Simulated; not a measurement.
System: GaS (slab).

The calculation's input:

```
crystal:
  lattice:
    - [3.5907323252, 0.0, 0.0]
    - [-1.7953661626, 3.1096654118, 0.0]
    - [0.0, 0.0, 35.2488498901]
  atoms:
    - { symbol: S, position: [0.3333333333, 0.6666666667, 0.4342414852] }
    - { symbol: Ga, position: [0.6666666667, 0.3333333333, 0.4652448196] }
    - { symbol: Ga, position: [0.6666666667, 0.3333333333, 0.5347551804] }
    - { symbol: S, position: [0.3333333333, 0.6666666667, 0.5657585148] }
  periodic: [true, true, false]
basis:
  ecutwfc: 420
kpoints:
  mp_grid: { grid: [6, 6, 1] }
  band_path:
    path:
      - [0.0, 0.0, 0.0]
      - [0.5, 0.0, 0.0]
      - [0.3333333333, 0.3333333333, 0.0]
      - [-0.098958, 0.192708, 0.0]
      - [0.0, 0.5, 0.0]
    npoints: 1
hamiltonian:
  xc: pbe0
scf:
  occupations: { method: fixed }
  n_extra_bands: 6
output:
  eigenvalues: true
  write_density: true
  write_potential: true
  elf: true
  volumetric_format: npy
```

Command:

```sh
dft run input.yaml --threads 2 --pin off --max-ram 5120MiB --backend cpu --events-out ev --progress --plain --runs-dir out
```

The calculation used an electronic-structure code, DFT PBE0, scalar-relativistic, plane waves, PAW.

### What will maps of the valence pseudo-density and electron localisation function show?

Ga–S (2.34 Å): ρ at the midpoint is about 0.56 e/Å³; the ELF peaks at about 0.90 in the valence shell of S, 0.8 Å from its nucleus, and is about 0.70 at the midpoint.
Ga–Ga (2.45 Å): ρ is about 0.45 e/Å³ halfway; the ELF peaks at about 0.75 between the atoms (a shared electron pair).

### Does the calculation give a band gap?

It is gapped, with a Kohn–Sham gap of 4.0 eV at the computed k-points (the band edges may lie off the mesh, which would make the gap smaller).

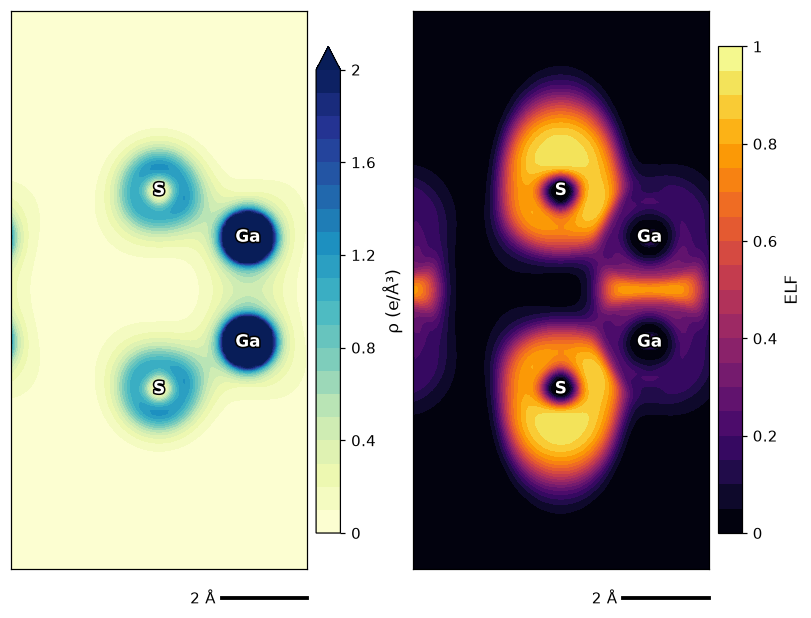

Computed valence pseudo-density and electron localisation function on the (110) plane of the calculation cell, a cut from vacuum to vacuum, in this order. 

The run behind this (4 atoms in its input) took 6.6 min (wall time) on 2 threads of Intel Xeon at 2.7 GHz, with a peak memory of 4.7 GiB. The host was shared with other jobs. The program was a development build.
